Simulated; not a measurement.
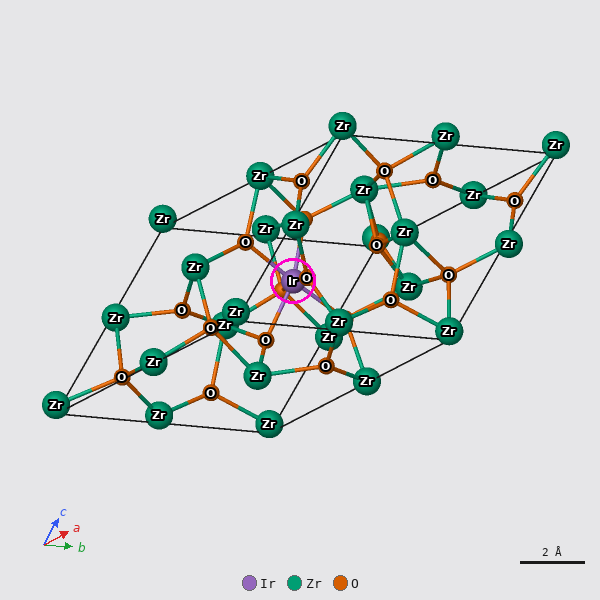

View from a general direction, drawn as a ball-and-stick model. Atoms at the boundary of the supercell (the box) are drawn once for each face, edge or corner they touch. The host is ZrO₂, in a cell of 24 sites, and the cell carries a charge of -1. A ring marks the defect's site.

**Name the defect and give its surroundings.**

Iridium on a zirconium site (a substitutional impurity). It is bonded to six O at about 2.0 to 2.2 Å. Some metal-metal contacts may not be counted.

Run with an electronic-structure code, DFT PBE, scalar-relativistic, plane waves, PAW and these settings: plane-wave cutoff 420 eV, a 2×2×2 mesh of k-points, Gaussian smearing of 0.01 eV, collinear spins.

**Is a magnetic moment found?**

No net moment in this solution.

The atoms were relaxed in the host's cell with DFT PBE, scalar-relativistic, plane waves, PAW.

Timing: the PBE relaxation behind this (24 atoms in its input) took 74 s of wall time on 4 threads of Intel Xeon 6975P-C (Granite Rapids), with a peak memory of 1.4 GiB. The machine was shared with other jobs. The program was a development build.
